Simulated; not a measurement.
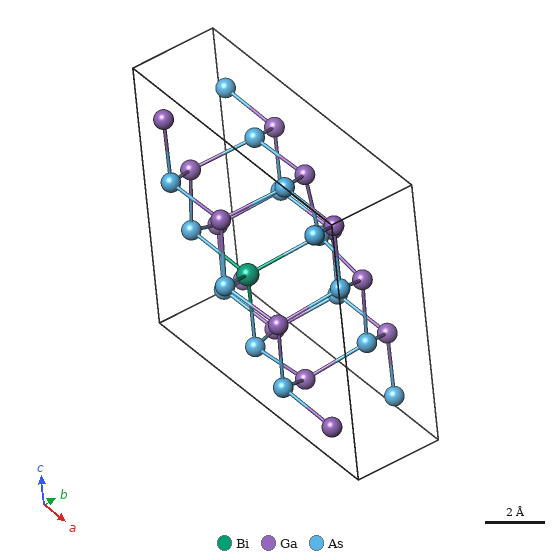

The crystal in a ball-and-stick representation, seen slightly off an axis. The supercell is drawn as a box. The host is GaAs, in a cell of 32 sites, and the cell is neutral.

Q: Name the defect and give its surroundings.

A: Bismuth on a gallium site (a substitutional impurity). It is bonded to four As in a tetrahedral arrangement at about 2.8 Å.

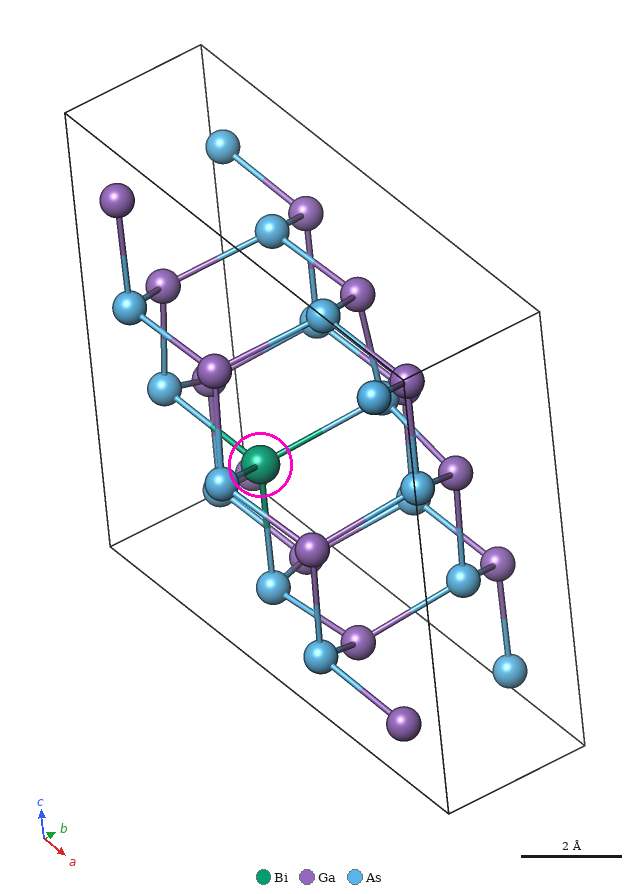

The same cell with a ring at the defect's site.

The atoms were relaxed in the host's cell with the program, DFT PBEsol, scalar-relativistic, plane waves, PAW.

Cost: the PBEsol relaxation behind this (32 atoms in its input) took 67 s on 8 threads of Arm Neoverse V1, with a peak memory of 2.3 GiB. The machine was shared, and the program was a development build.
